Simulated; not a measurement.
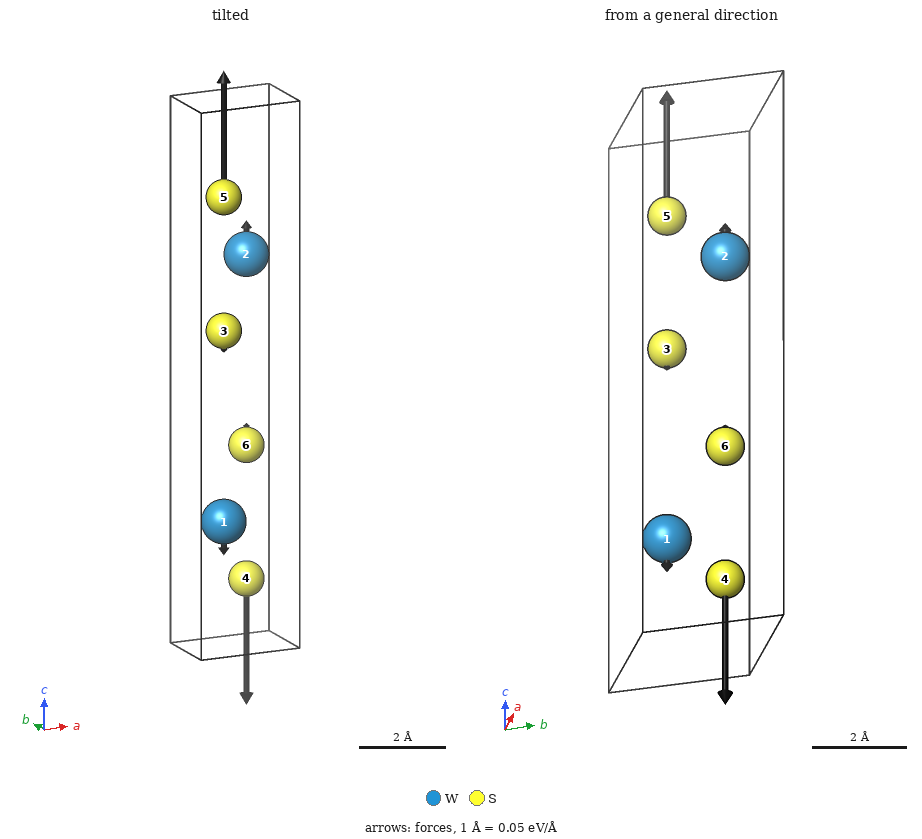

An orthographic spheres-only view of the structure, slightly off an axis and from a general direction. The wireframe shows the simulation cell. The arrows are the computed forces on the atoms.

System: WS₂. Computational set-up: DFT PBE+D3(BJ), scalar-relativistic, plane waves, PAW, a basis cut at 420 eV, a 10×10×3 sampling of the Brillouin zone, Gaussian smearing of 0.05 eV, no spin polarisation.

**Judging by the arrows, is the geometry relaxed?**

No. The atoms still feel forces of up to about 0.13 eV/Å, above a usual threshold of 0.01 to 0.03 eV/Å.

**Which atom is furthest from force balance?**

S4 and S5, about 0.13 eV/Å.

It goes back to a structure as deposited in the Crystallography Open Database. The cell was then strained or its atoms displaced on purpose. An electronic-structure calculation with the program was run on it.

Cost: the PBE+D3(BJ) single point behind this (6 atoms in its input) took 4.6 s of wall time on 2 threads of Arm Neoverse V2, with a peak memory of 0.42 GiB. The host was shared with other jobs. The program was a development build.
